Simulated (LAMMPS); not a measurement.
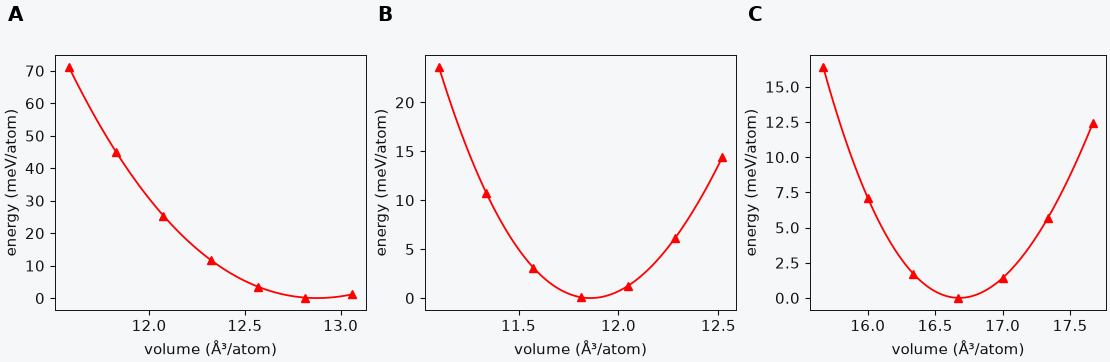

Each panel shows the energy against volume for one of these solids: Al, P6_3/mmc (No. 194); AlFe, Pm-3m (No. 221); Cu, Fm-3m (No. 225).

Calculation (LAMMPS 22 Jul 2025 update 4): interatomic potential or force field; energies at scaled volumes of the given cell, shape and fractions fixed unless a setting frees them, counted from the fit's minimum, third-order Birch-Murnaghan fit.

Which panel belongs to which solid?

A is AlFe (energy from 0.15 meV/atom to 71.17 meV/atom, V0 12.88 Å³/atom, B0 146 GPa); B is Cu (energy from 0.09 meV/atom to 23.59 meV/atom, V0 11.86 Å³/atom, B0 139 GPa); C is Al (energy from −0.01 meV/atom to 16.40 meV/atom, V0 16.68 Å³/atom, B0 75.9 GPa).

For Al, limits of the calculation: the atomic fractions, and in a volume scan the shape, are frozen while scaling, which makes layered, chain and framework solids too stiff.

Cost: 3 timed runs behind this took 0.1 to 0.16 s of wall time each, on one thread of Arm Neoverse N1 or Arm Neoverse V1. Launch command: `lmp -in in.lammps -log none -nocite`. The hosts were shared with other jobs.
